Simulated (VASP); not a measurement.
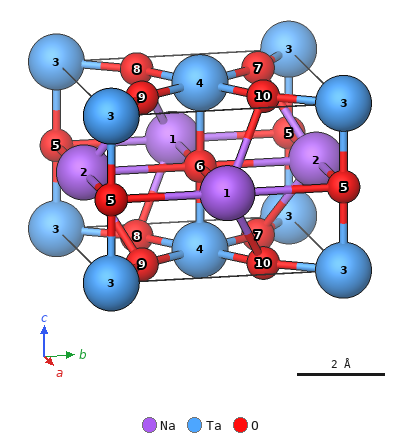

Figure 1. The starting structure (ball-and-stick view of the cell of the calculation, seen slightly off an axis; atoms are numbered from 1 in the order of the input).

## NaTaO3: geometry relaxation (part 1 of 2)

NaTaO3 (P4/mbm, 10 atoms in the cell), computed with Kohn-Sham DFT of a periodic cell, PBE, VASP PAW PBE potentials, recommended, no spin polarisation (VASP 6.6.1).

The structure derives from an entry of the Crystallography Open Database.

OSZICAR
```
N       E                     dE             d eps       ncg     rms          rms(c)
DAV:   1     0.883211818907E+03    0.88321E+03   -0.38561E+04  2064   0.190E+03
DAV:   2     0.777663661884E+01   -0.87544E+03   -0.85007E+03  2363   0.534E+02
DAV:   3    -0.951966350060E+02   -0.10297E+03   -0.10182E+03  2314   0.182E+02
DAV:   4    -0.991382285193E+02   -0.39416E+01   -0.39171E+01  2437   0.389E+01
DAV:   5    -0.992474963484E+02   -0.10927E+00   -0.10896E+00  2533   0.643E+00    0.474E+01
DAV:   6    -0.828207971991E+02    0.16427E+02   -0.83155E+01  2464   0.532E+01    0.182E+01
DAV:   7    -0.826382793235E+02    0.18252E+00   -0.46230E+00  2460   0.120E+01    0.114E+01
DAV:   8    -0.825509396387E+02    0.87340E-01   -0.59926E-01  2325   0.531E+00    0.178E+00
DAV:   9    -0.825387466925E+02    0.12193E-01   -0.43215E-02  2468   0.139E+00    0.441E-01
DAV:  10    -0.825357506360E+02    0.29961E-02   -0.27007E-02  2402   0.900E-01    0.207E-01
DAV:  11    -0.825357089529E+02    0.41683E-04   -0.96938E-04  2533   0.199E-01    0.853E-02
DAV:  12    -0.825357246648E+02   -0.15712E-04   -0.13676E-04  2400   0.609E-02    0.255E-02
DAV:  13    -0.825357378472E+02   -0.13182E-04   -0.43405E-05  2364   0.468E-02    0.112E-02
DAV:  14    -0.825357362646E+02    0.15826E-05   -0.18755E-05  2282   0.232E-02    0.464E-03
DAV:  15    -0.825357362552E+02    0.94778E-08   -0.15498E-06  2360   0.731E-03    0.306E-03
DAV:  16    -0.825357361722E+02    0.82985E-07   -0.69449E-07  1969   0.412E-03
   1 F= -.82535736E+02 E0= -.82535736E+02  d E =-.825357E+02
       N       E                     dE             d eps       ncg     rms          rms(c)
DAV:   1    -0.825357424356E+02   -0.61805E-05   -0.12379E-03  2106   0.175E-01    0.800E-03
DAV:   2    -0.825357440216E+02   -0.15860E-05   -0.24298E-05  2218   0.250E-02    0.474E-03
DAV:   3    -0.825357436690E+02    0.35269E-06   -0.99134E-07  2358   0.578E-03    0.242E-03
DAV:   4    -0.825357435835E+02    0.85488E-07   -0.21734E-07  1612   0.286E-03
   2 F= -.82535744E+02 E0= -.82535744E+02  d E =-.741129E-05
       N       E                     dE             d eps       ncg     rms          rms(c)
DAV:   1    -0.825357477509E+02   -0.40819E-05   -0.11117E-02  2088   0.525E-01    0.242E-02
DAV:   2    -0.825357615137E+02   -0.13763E-04   -0.21671E-04  2224   0.745E-02    0.142E-02
DAV:   3    -0.825357582289E+02    0.32849E-05   -0.86965E-06  2571   0.172E-02    0.719E-03
DAV:   4    -0.825357575248E+02    0.70403E-06   -0.20610E-06  2402   0.817E-03    0.286E-03
DAV:   5    -0.825357574858E+02    0.39034E-07   -0.32085E-07  1985   0.353E-03
   3 F= -.82535757E+02 E0= -.82535757E+02  d E =-.213136E-04
```

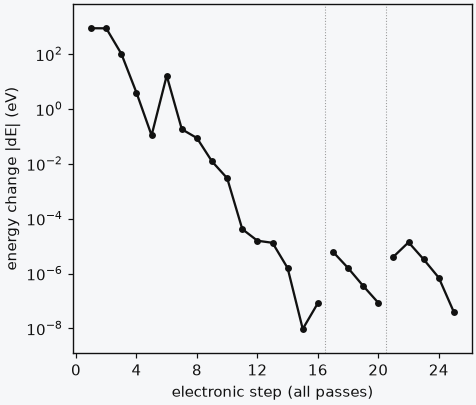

Figure 2. Convergence of the self-consistent field: energy change |dE| against the electronic step. Each stretch between dotted lines is the SCF of one geometry step of a relaxation. The 3 ionic steps take 4 to 16 electronic steps each. The density is held fixed in the first few steps, and dE rises again when its update begins.

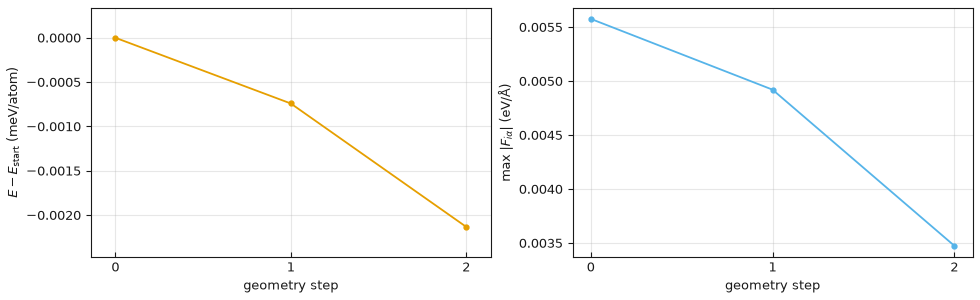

Figure 3. Progress of the relaxation, step by step (steps are counted from 0). Over 2 geometry steps the energy falls by next to nothing (0.0 meV per atom). Largest force component: 0.0056 eV/Å at the start, 0.0035 eV/Å at the end. No atom moves by more than 0.005 Å. The cell stays as it was. The space group stays P4/mbm (No. 127). (Atoms are counted from 1 in the order of the input.)

Parts of OUTCAR
```
SYSTEM = NaTaO3
   PREC = Accurate
   ENCUT = 520
   EDIFF = 1E-7
   ISMEAR = 0
   LREAL = .False.
   LASPH = .True.
   NELM = 120
   ISIF = 3
   GGA = PE
   IBRION = 2
   NSW = 60
   EDIFFG = -0.005
   POTIM = 0.3

 ion  position               nearest neighbor table
   1  0.000  0.500  0.500-
   2  0.500  0.000  0.500-
   3  0.000  0.000  0.000-   5 1.99   5 1.99   8 2.00   9 2.00  10 2.00   7 2.00
   4  0.500  0.500  0.000-   6 1.99   6 1.99   8 2.00   9 2.00  10 2.00   7 2.00
   5  0.000  0.000  0.500-   3 1.99   3 1.99
   6  0.500  0.500  0.500-   4 1.99   4 1.99
   7  0.298  0.798  0.000-   3 2.00   4 2.00
   8  0.202  0.298  0.000-   3 2.00   4 2.00
   9  0.702  0.202  0.000-   3 2.00   4 2.00
  10  0.798  0.702  0.000-   3 2.00   4 2.00

  LATTYP: Found a simple tetragonal cell.
 ALAT       =     5.5458667872
 C/A-ratio  =     0.7189612759

  Lattice vectors:

 A1 = (   5.5458667872,   0.0000000000,   0.0000000000)
 A2 = (   0.0000000000,   5.5458667872,   0.0000000000)
 A3 = (   0.0000000000,   0.0000000000,   3.9872634614)

Analysis of symmetry for initial positions (statically):
=====================================================================
 Subroutine PRICEL returns:
 Original cell was already a primitive cell.

 Routine SETGRP: Setting up the symmetry group for a
 simple tetragonal supercell.

 Subroutine GETGRP returns: Found 16 space group operations
 (whereof  8 operations were pure point group operations)
 out of a pool of 16 trial point group operations.

The static configuration has the point symmetry C_4h.
 The point group associated with its full space group is D_4h.

Analysis of symmetry for dynamics (positions and initial velocities):
=====================================================================
 Subroutine PRICEL returns:
 Original cell was already a primitive cell.

 Routine SETGRP: Setting up the symmetry group for a
 simple tetragonal supercell.

 Subroutine GETGRP returns: Found 16 space group operations
 (whereof  8 operations were pure point group operations)
 out of a pool of 16 trial point group operations.

The dynamic configuration has the point symmetry C_4h.
 The point group associated with its full space group is D_4h.

 Subroutine INISYM returns: Found 16 space group operations
 (whereof  8 operations are pure point group operations),
 and found     1 'primitive' translations

----------------------------------------------------------------------------------------

                                     Primitive cell

  volume of cell :     122.6348

  direct lattice vectors                    reciprocal lattice vectors
     5.545866787  0.000000000  0.000000000     0.180314465  0.000000000  0.000000000
     0.000000000  5.545866787  0.000000000     0.000000000  0.180314465  0.000000000
     0.000000000  0.000000000  3.987263461     0.000000000  0.000000000  0.250798576

  length of vectors
     5.545866787  5.545866787  3.987263461     0.180314465  0.180314465  0.250798576

  position of ions in fractional coordinates (direct lattice)
     0.000000000  0.500000000  0.500000000
     0.500000000  0.000000000  0.500000000
     0.000000000  0.000000000  0.000000000
     0.500000000  0.500000000  0.000000000
     0.000000000  0.000000000  0.500000000
     0.500000000  0.500000000  0.500000000
     0.297640256  0.797640256  0.000000000
     0.202359744  0.297640256  0.000000000
     0.702359744  0.202359744  0.000000000
     0.797640256  0.702359744  0.000000000

  ion indices of the primitive-cell ions
   primitive index   ion index
                 1           1
                 2           2
                 3           3
                 4           4
                 5           5
                 6           6
                 7           7
                 8           8
                 9           9
                10          10

----------------------------------------------------------------------------------------

 KPOINTS: Automatic mesh

Automatic generation of k-mesh.
 Grid dimensions read from file:
 generate k-points for:    5    5    7

 Generating k-lattice:

  Cartesian coordinates                     Fractional coordinates (reciprocal lattice)
     0.036062893  0.000000000  0.000000000     0.200000000  0.000000000  0.000000000
     0.000000000  0.036062893  0.000000000     0.000000000  0.200000000  0.000000000
     0.000000000  0.000000000  0.035828368     0.000000000  0.000000000  0.142857143

  Length of vectors
     0.036062893  0.036062893  0.035828368

  Shift w.r.t. Gamma in fractional coordinates (k-lattice)
     0.000000000  0.000000000  0.000000000

 Subroutine IBZKPT returns following result:
 ===========================================

 Found     24 irreducible k-points:

 Following reciprocal coordinates:
            Coordinates               Weight
  0.000000  0.000000  0.000000      1.000000
  0.200000  0.000000  0.000000      4.000000
  0.400000  0.000000  0.000000      4.000000
  0.200000  0.200000  0.000000      4.000000
  0.400000  0.200000  0.000000      8.000000
  0.400000  0.400000  0.000000      4.000000
  0.000000  0.000000  0.142857      2.000000
  0.200000  0.000000  0.142857      8.000000
  0.400000  0.000000  0.142857      8.000000
  0.200000  0.200000  0.142857      8.000000
  0.400000  0.200000  0.142857     16.000000
  0.400000  0.400000  0.142857      8.000000
  0.000000  0.000000  0.285714      2.000000
  0.200000  0.000000  0.285714      8.000000
  0.400000  0.000000  0.285714      8.000000
  0.200000  0.200000  0.285714      8.000000
  0.400000  0.200000  0.285714     16.000000
  0.400000  0.400000  0.285714      8.000000
  0.000000  0.000000  0.428571      2.000000
  0.200000  0.000000  0.428571      8.000000
  0.400000  0.000000  0.428571      8.000000
  0.200000  0.200000  0.428571      8.000000
  0.400000  0.200000  0.428571     16.000000
  0.400000  0.400000  0.428571      8.000000
   k-points           NKPTS =     24   k-points in BZ     NKDIM =     24   number of bands    NBANDS=     43
   number of dos      NEDOS =    301   number of ions     NIONS =     10
   total plane-waves  NPLWV =  52920
   dimension x,y,z NGX =    42 NGY =   42 NGZ =   30
   dimension x,y,z NGXF=    84 NGYF=   84 NGZF=   60
   ions per type =               2   2   6
   NGX,Y,Z   is equivalent  to a cutoff of  12.59, 12.59, 12.51 a.u.
   NGXF,Y,Z  is equivalent  to a cutoff of  25.18, 25.18, 25.02 a.u.
 SYSTEM =  NaTaO3
   PREC   = accura    normal or accurate (medium, high low for compatibility)
   ISTART =      0    job   : 0-new  1-cont  2-samecut
   ICHARG =      2    charge: 1-file 2-atom 10-const
   ISPIN  =      1    spin polarized calculation?
   LNONCOLLINEAR =      F non collinear calculations
   LSORBIT =      F    spin-orbit coupling
   LASPH  =      T    aspherical Exc in radial PAW
   ENCUT  =  520.0 eV  38.22 Ry    6.18 a.u.  10.31 10.31  7.41*2*pi/ulx,y,z
   NELM   =    120;   NELMIN=  2; NELMDL= -5     # of ELM steps
   EDIFF  = 0.1E-06   stopping-criterion for ELM
   LREAL  =      F    real-space projection
   EDIFFG = -.5E-02   stopping-criterion for IOM
   NSW    =     60    number of steps for IOM
   IBRION =      2    ionic relax: 0-MD 1-quasi-New 2-CG
   NFREE  =      1    steps in history (QN), initial steepest desc. (CG)
   ISIF   =      3    stress and relaxation
   ISYM   =      2    0-nonsym 1-usesym 2-fastsym
   POTIM  = 0.3000    time-step for ionic-motion
   TEBEG  =    0.0;   TEEND  =   0.0 temperature during run
   PSTRESS=    0.0 pullay stress
   NELECT =      72.0000    total number of electrons
   NUPDOWN=      -1.0000    fix difference up-down
   EMIN   =  10.00;   EMAX   =-10.00  energy-range for DOS
   EFERMI =   0.00;   METHOD = LEGACY
   ISMEAR =     0;   SIGMA  =   0.10  broadening in eV -4-tet -1-fermi 0-gaus
   EFERMI_NEDOS =   21; number of points for ismear=-14 and -15
   IALGO  =     38    algorithm
   IMIX   =      4    mixing-type and parameters
     AMIX     =   0.40;   BMIX     =  1.00
     AMIX_MAG =   1.60;   BMIX_MAG =  1.00
  volume/ion in A,a.u.               =      12.26        82.76
  Fermi-wavevector in a.u.,A,eV,Ry     =   1.370822  2.590478 25.567428  1.879153
  Thomas-Fermi vector in A             =   2.496574
   LORBIT       =      0    0 simple, 1 ext, 2 COOP (PROOUT), +10 PAW based schemes
   GGA     = PE    functional components
   LHFCALC =     F    Hartree Fock is set to
   AEXX    =    0.0000 exact exchange contribution
   IVDW    =     0    specifies the selected vdW correction
   LEPSILON=     F    determine dielectric tensor
   LRPA    =     F    only Hartree local field effects (RPA)
 conjugate gradient relaxation of ions
 non-spin polarized calculation
 Gauss-broadening in eV      SIGMA  =   0.10
  energy-cutoff  :      520.00
  volume of cell :      122.63
 maximum number of plane-waves:      3319
 NGX is ok and might be reduce to    42
   NGX = 21   NGY = 21   NGZ = 15

--------------------------------------- Ionic step        1  -------------------------------------------

 number of electron      71.9999954 magnetization

 Free energy of the ion-electron system (eV)
  ---------------------------------------------------
  ext. energy  EPLUGINS =         0.00000000
  ---------------------------------------------------
  free energy    TOTEN  =       -82.53573617 eV

  energy without entropy =      -82.53573617  energy(sigma->0) =      -82.53573617

------------------------ aborting loop because EDIFF is reached ----------------------------------------

  FORCE on cell =-STRESS in cart. coord.  units (eV):
  Direction    XX          YY          ZZ          XY          YZ          ZX
  --------------------------------------------------------------------------------------
  -------------------------------------------------------------------------------------
  Total       -0.0045516     -0.0045516      0.0136230      0.0000000      0.0000000      0.0000000
  in kB       -0.0594652     -0.0594652      0.1779793      0.0000000      0.0000000      0.0000000
  external PRESSURE =       0.0196830 kB  Pullay stress =       0.0000000 kB

 VOLUME and BASIS-vectors are now :
 -----------------------------------------------------------------------------
  energy-cutoff  :      520.00
  volume of cell :      122.63
      direct lattice vectors                 reciprocal lattice vectors
     5.545866787  0.000000000  0.000000000     0.180314465  0.000000000  0.000000000
     0.000000000  5.545866787  0.000000000     0.000000000  0.180314465  0.000000000
     0.000000000  0.000000000  3.987263461     0.000000000  0.000000000  0.250798576

 POSITION                                       TOTAL-FORCE (eV/Angst)
 -----------------------------------------------------------------------------------
      0.00000      2.77293      1.99363        -0.000000     -0.000000      0.000000
      2.77293      0.00000      1.99363        -0.000000     -0.000000      0.000000
      0.00000      0.00000      0.00000        -0.000000     -0.000000      0.000000
      2.77293      2.77293      0.00000        -0.000000     -0.000000      0.000000
      0.00000      0.00000      1.99363        -0.000000     -0.000000      0.000000
      2.77293      2.77293      1.99363        -0.000000     -0.000000      0.000000
      1.65067      4.42361      0.00000        -0.005577     -0.005577     -0.000000
      1.12226      1.65067      0.00000         0.005577     -0.005577     -0.000000
      3.89519      1.12226      0.00000         0.005577      0.005577      0.000000
      4.42361      3.89519      0.00000        -0.005577      0.005577      0.000000
 -----------------------------------------------------------------------------------
    total drift:                                0.000000     -0.000000     -0.000000

  FREE ENERGIE OF THE ION-ELECTRON SYSTEM (eV)
  ---------------------------------------------------
  free  energy   TOTEN  =       -82.5357361722 eV

  energy  without entropy=      -82.5357361722  energy(sigma->0) =      -82.53573617

--------------------------------------- Ionic step        2  -------------------------------------------

 number of electron      71.9999954 magnetization

------------------------ aborting loop because EDIFF is reached ----------------------------------------

  FORCE on cell =-STRESS in cart. coord.  units (eV):
  Direction    XX          YY          ZZ          XY          YZ          ZX
  --------------------------------------------------------------------------------------
  -------------------------------------------------------------------------------------
  Total        0.0037072      0.0037072      0.0049992      0.0000000      0.0000000      0.0000000
  in kB        0.0484328      0.0484328      0.0653112      0.0000000      0.0000000      0.0000000
  external PRESSURE =       0.0540589 kB  Pullay stress =       0.0000000 kB

 VOLUME and BASIS-vectors are now :
 -----------------------------------------------------------------------------
  energy-cutoff  :      520.00
  volume of cell :      122.64
      direct lattice vectors                 reciprocal lattice vectors
     5.545793721  0.000000000  0.000000000     0.180316840  0.000000000 -0.000000000
     0.000000000  5.545793721  0.000000000     0.000000000  0.180316840  0.000000000
     0.000000000  0.000000000  3.987420690    -0.000000000  0.000000000  0.250788687

 POSITION                                       TOTAL-FORCE (eV/Angst)
```

Cost: the PBE cell relaxation behind this (10 atoms in its input) took 55 s on 2 MPI ranks of Intel Xeon 6975P-C (Granite Rapids). Command: `mpirun -np 2 vasp_std > vasp.out`. The host was shared with other jobs.
